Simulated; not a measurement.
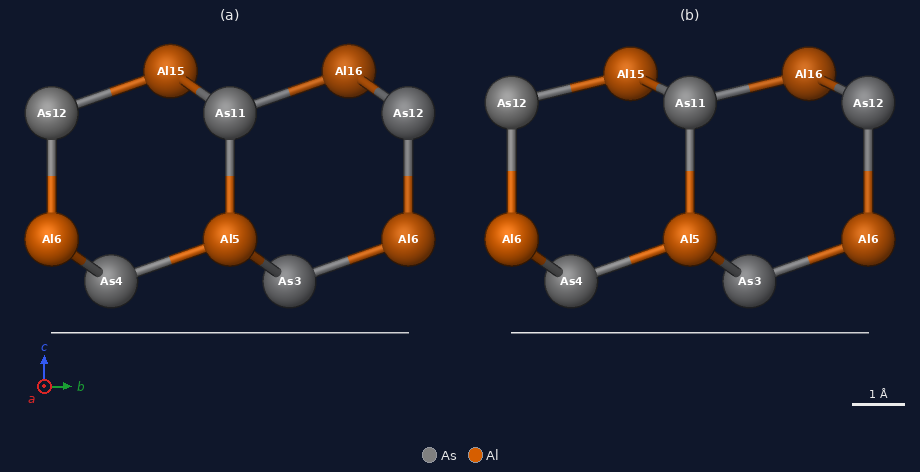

The structure of a slab of composition AlAs (cut from the F-43m phase) before (left) and after (right) a constrained relaxation, at one scale.

A ball-and-stick model of the cell of the calculation, outlined in the plane, without the vacuum (origin shifted), seen along the a axis.

Case: clean slab, lower planes held. The slab is the (1 1 1) face of AlAs. 8 atoms are held fixed.

Method: DFT PBE+D3(BJ), scalar-relativistic, plane waves, PAW.

The input:
```yaml
crystal:
  lattice:
    - [8.0103882437, 0.0, 0.0]
    - [-4.0051941218, 6.9371997132, 0.0]
    - [0.0, 0.0, 20.087784133]
  atoms:
    - { symbol: As, position: [0.5, 0.0, 0.3982519897] }
    - { symbol: As, position: [0.5, 0.5, 0.3982519897] }
    - { symbol: As, position: [0.0, 0.0, 0.3982519897] }
    - { symbol: As, position: [0.0, 0.5, 0.3982519897] }
    - { symbol: Al, position: [0.1666666667, 0.8333333333, 0.4389511938] }
    - { symbol: Al, position: [0.1666666667, 0.3333333333, 0.4389511938] }
    - { symbol: Al, position: [0.6666666667, 0.8333333333, 0.4389511938] }
    - { symbol: Al, position: [0.6666666667, 0.3333333333, 0.4389511938] }
    - { symbol: As, position: [0.6666666667, 0.8333333333, 0.5610488062] }
    - { symbol: As, position: [0.6666666667, 0.3333333333, 0.5610488062] }
    - { symbol: As, position: [0.1666666667, 0.8333333333, 0.5610488062] }
    - { symbol: As, position: [0.1666666667, 0.3333333333, 0.5610488062] }
    - { symbol: Al, position: [0.3333333333, 0.6666666667, 0.6017480103] }
    - { symbol: Al, position: [0.3333333333, 0.1666666667, 0.6017480103] }
    - { symbol: Al, position: [0.8333333333, 0.6666666667, 0.6017480103] }
    - { symbol: Al, position: [0.8333333333, 0.1666666667, 0.6017480103] }
basis:
  ecutwfc: 420
kpoints:
  mp_grid: { grid: [2, 2, 1] }
hamiltonian:
  xc: pbe
  dispersion: d3bj
scf:
  occupations: { method: gaussian, width: 0.05 }
output:
  forces: true
  eigenvalues: true
  write_density: true
  write_potential: true
  elf: true
  volumetric_format: npy
relax:
  adjacent_minimum: "off"
  f_tol: 0.03
  max_steps: 70
  constraints: [{ sites: [0, 1, 2, 3, 4, 5, 6, 7] }]
efield:
  axis: 3
  dipole_correction: true
  ramp_width: 0.04
```

Command:
```bash
dft run input.yaml --threads 4 --pin off --max-ram 12288MiB --backend cpu --events-out ev --progress --plain --runs-dir out
```

Describe what moved and what it gained.

After 3 geometry steps the energy has fallen by 0.550 eV per cell of the calculation. Largest force component left free by the constraints: 1.4 eV/Å at the start, 0.0067 eV/Å at the end. The largest moves, 0.20 Å, are those of As9, As10, As11 and As12. As9 goes along the normal (+c). Largest moves by element: As 0.20 Å, Al 0.05 Å. The cell doesn't change. Some distances before and after: Al5–As11 2.453 → 2.656 Å, As10–Al14 2.453 → 2.380 Å. Bond angles that change, for instance: Al8–As10–Al14 109.5° → 103.7°, Al14–As10–Al15 109.5° → 114.6°, As9–Al13–As11 109.5° → 114.6°.

Timing: a run of the PBE+D3(BJ) relaxation behind this (16 atoms in its input) needed 18 s (wall time) on 4 threads of Arm Neoverse V1, with a peak memory of 1.4 GiB. The host was shared with other jobs. The program was a development build.
